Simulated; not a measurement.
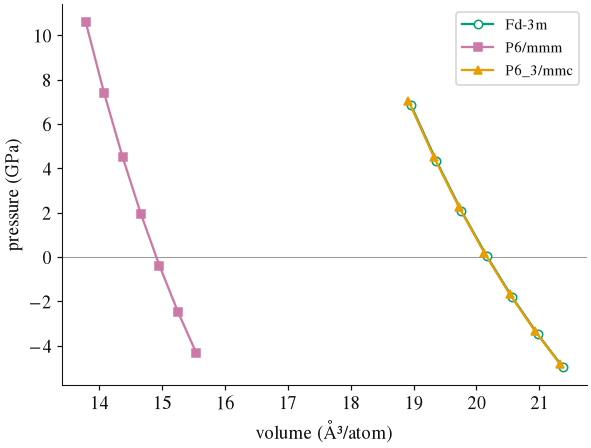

Pressure against volume, with one curve for each structure, for Si.

Settings that differ: Fd-3m: k mesh 8×8×8; P6/mmm: k mesh 12×12×11; P6_3/mmc: k mesh 8×8×4.

The fitted equilibrium volumes, smallest first, are P6/mmm 14.911, P6_3/mmc 20.165, Fd-3m 20.172 Å³/atom. The fitted bulk moduli, smallest first, are P6_3/mmc 96.8, Fd-3m 97.0, P6/mmm 113.7 GPa. For Fd-3m, the pressure falls from 6.88 GPa at volume 18.95 Å³/atom to −4.97 GPa at 21.37 Å³/atom, and changes sign near 20.17 Å³/atom. For P6/mmm, the pressure falls from 10.63 GPa at volume 13.79 Å³/atom to −4.33 GPa at 15.55 Å³/atom, and changes sign near 14.91 Å³/atom. For P6_3/mmc, the pressure falls from 7.06 GPa at volume 18.92 Å³/atom to −4.84 GPa at 21.33 Å³/atom, and changes sign near 20.17 Å³/atom.

Calculation: plane-wave DFT, no spin polarisation; energies at scaled volumes of the given cell, shape and fractions fixed, counted from the fit's minimum, third-order Birch-Murnaghan fit. Level: r2SCAN.

```csv
setting,value
occupations,Fermi–Dirac
smearing width,0.05 eV
potentials,built-in PAW
wave cutoff,500 eV
density cutoff,2000 eV
```

Timing: 3 timed runs behind this (r2SCAN equation of state) needed 8 to 16 s of wall time each, on 1 to 2 threads of various Arm Neoverse and Intel Xeon processors. The hosts were shared, so the times are rough. The program was a development build.
